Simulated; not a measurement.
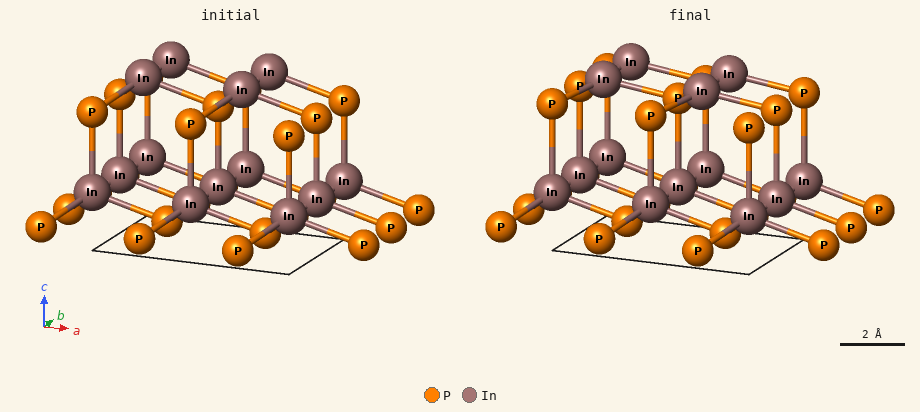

The structure of a slab of composition InP (cut from the F-43m phase) before (left) and after (right) a constrained relaxation, at one scale.

A ball-and-stick model of the cell of the calculation, outlined in the plane, without the vacuum (origin shifted), seen from a free direction.

Case: clean slab, lower planes held. The slab is the (1 1 1) face of InP. 8 atoms are held fixed.

Level of theory: DFT PBE+D3(BJ), scalar-relativistic, plane waves, PAW.

Input
```yaml
crystal:
  lattice:
    - [8.3347933365, 0.0, 0.0]
    - [-4.1673966682, 7.2181427647, 0.0]
    - [0.0, 0.0, 20.2533314137]
  atoms:
    - { symbol: P, position: [0.5, 0.0, 0.3949967458] }
    - { symbol: P, position: [0.5, 0.5, 0.3949967458] }
    - { symbol: P, position: [0.0, 0.0, 0.3949967458] }
    - { symbol: P, position: [0.0, 0.5, 0.3949967458] }
    - { symbol: In, position: [0.1666666667, 0.8333333333, 0.4369980475] }
    - { symbol: In, position: [0.1666666667, 0.3333333333, 0.4369980475] }
    - { symbol: In, position: [0.6666666667, 0.8333333333, 0.4369980475] }
    - { symbol: In, position: [0.6666666667, 0.3333333333, 0.4369980475] }
    - { symbol: P, position: [0.6666666667, 0.8333333333, 0.5630019525] }
    - { symbol: P, position: [0.6666666667, 0.3333333333, 0.5630019525] }
    - { symbol: P, position: [0.1666666667, 0.8333333333, 0.5630019525] }
    - { symbol: P, position: [0.1666666667, 0.3333333333, 0.5630019525] }
    - { symbol: In, position: [0.3333333333, 0.6666666667, 0.6050032542] }
    - { symbol: In, position: [0.3333333333, 0.1666666667, 0.6050032542] }
    - { symbol: In, position: [0.8333333333, 0.6666666667, 0.6050032542] }
    - { symbol: In, position: [0.8333333333, 0.1666666667, 0.6050032542] }
basis:
  ecutwfc: 420
kpoints:
  mp_grid: { grid: [2, 2, 1] }
hamiltonian:
  xc: pbe
  dispersion: d3bj
scf:
  occupations: { method: gaussian, width: 0.05 }
output:
  forces: true
  eigenvalues: true
  write_density: true
  write_potential: true
  elf: true
  volumetric_format: npy
relax:
  adjacent_minimum: "off"
  f_tol: 0.03
  max_steps: 70
  constraints: [{ sites: [0, 1, 2, 3, 4, 5, 6, 7] }]
efield:
  axis: 3
  dipole_correction: true
  ramp_width: 0.04
```

Run as
```bash
dft run input.yaml --threads 4 --pin off --max-ram 10240MiB --backend cpu --events-out ev --progress --plain --runs-dir out
```

> Summarise the run.

The energy falls by 0.435 eV per cell of the calculation in 3 geometry steps. Largest force component left free by the constraints: 1.1 eV/Å at the start, 0.019 eV/Å at the end. The largest moves, 0.26 Å, are those of P9, P10, P11 and P12. P10 goes along the normal (+c). By element the largest moves are P 0.26 Å, In 0.06 Å. The lattice vectors keep their values. Near-neighbour distances that change, for instance: In5–P11 2.552 → 2.809 Å, P10–In14 2.552 → 2.465 Å. Bond angles that change, for instance: In8–P10–In14 109.5° → 102.5°, In14–P10–In15 109.5° → 115.4°, P9–In13–P11 109.5° → 115.4°.

Limits of the set-up: the k-point mesh may be coarse for a cell with partly filled bands.

Cost: a run of the PBE+D3(BJ) relaxation behind this (16 atoms in its input) took 24 s on 4 threads of Arm Neoverse V1, with a peak memory of 1.6 GiB. The host was shared, and the program was a development build.
